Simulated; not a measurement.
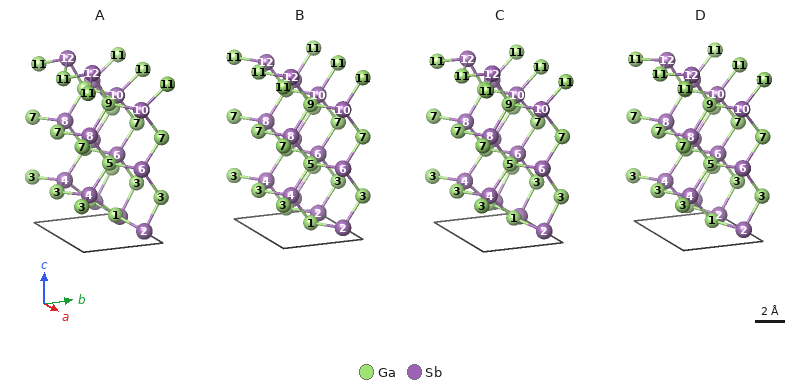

4 geometries from one relaxation of a slab of composition GaSb (cut from the F-43m phase), in shuffled order. The picture is a ball-and-stick view of the 2 × 1 repeat of the cell, outlined in the plane, without the vacuum, seen slightly off an axis.

Case: (1 1 0) slab, atoms relaxed. The slab is the (1 1 0) face of GaSb.

The calculation used DFT LDA, scalar-relativistic, plane waves, PAW. (plane-wave cutoff 420 eV; k-point mesh 8 × 6 × 1; occupations gaussian; smearing width 0.1 eV; no spin polarisation; dipole correction; atoms relaxed in a fixed cell; force threshold 0.02 eV/Å; at most 60 steps)

> Order the frames from highest to lowest energy.

B, D, C, A. They are steps 0, 1, 2, 5, at +1.229 eV per cell of the calculation, +0.495 eV per cell of the calculation, +0.128 eV per cell of the calculation relative to the last. Over 5 geometry steps the energy falls by 1.229 eV per cell of the calculation. Largest force component: 0.99 eV/Å at the start, 0.011 eV/Å at the end. The largest moves relative to the structure's centre, 0.62 Å, are those of Ga1 and Ga11. Ga1 goes at 34° to the normal (+c side). By element the largest moves are Ga 0.62 Å, Sb 0.29 Å. The cell stays as it was. Near-neighbour distances that change, for instance: Ga1–Sb4 2.619 → 2.594 Å, Ga3–Sb6 2.619 → 2.636 Å, Ga11–Sb12 2.619 → 2.603 Å, Ga3–Sb4 2.619 → 2.627 Å. Bond angles that change, for instance: Ga1–Sb2–Ga3 109.5° → 88.3°, Ga1–Sb4–Ga5 109.5° → 94.3°, Sb2–Ga1–Sb4 109.5° → 124.4°. The run took 5.2 min on 4 threads of Intel(R) Xeon(R) Platinum 8259CL CPU @ 2.50GHz (Skylake/Cascade Lake) (shared host), peak memory 2.2 GiB.
